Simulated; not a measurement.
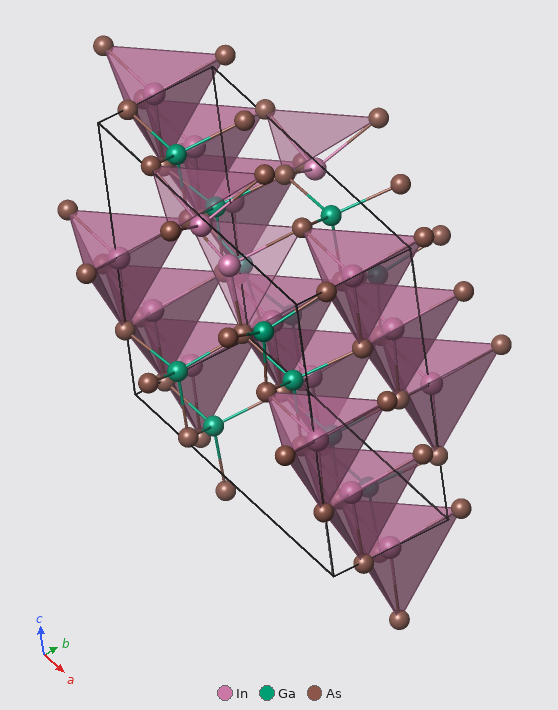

Shown here is a polyhedral view of the crystal, taken slightly off an axis. One simulation cell is framed, with atoms on its boundary repeated. Some neighbours outside the box are added.

Cell constants: a = 10.34 Å, b = 10.34 Å, c = 10.34 Å, α = 109.04°, β = 109.69°, γ = 109.69°.

The composition is In8Ga8As15.

Question: What kind of lattice is this?

Answer: Face-centred orthorhombic.

Question: To which atoms is each As bonded?

Answer: Each As has two In and two Ga in a distorted tetrahedral arrangement (about 2.6 to 2.8 Å to In, 2.5 Å to Ga).

Question: Does the bonding give isolated units, chains, sheets or a framework?

Answer: The bonds build a three-dimensional framework.

The structure comes from a structure listed in the Materials Project, repeated into a supercell with a point defect put in. The atoms were relaxed in a fixed cell with DFT PBE, scalar-relativistic, plane waves, PAW.

The PBE relaxation behind this (31 atoms in its input) took 3.9 min of wall time on 4 threads of AMD EPYC 9R45 (Zen 5), with a peak memory of 4.7 GiB. The host was shared, and the program was a development build.
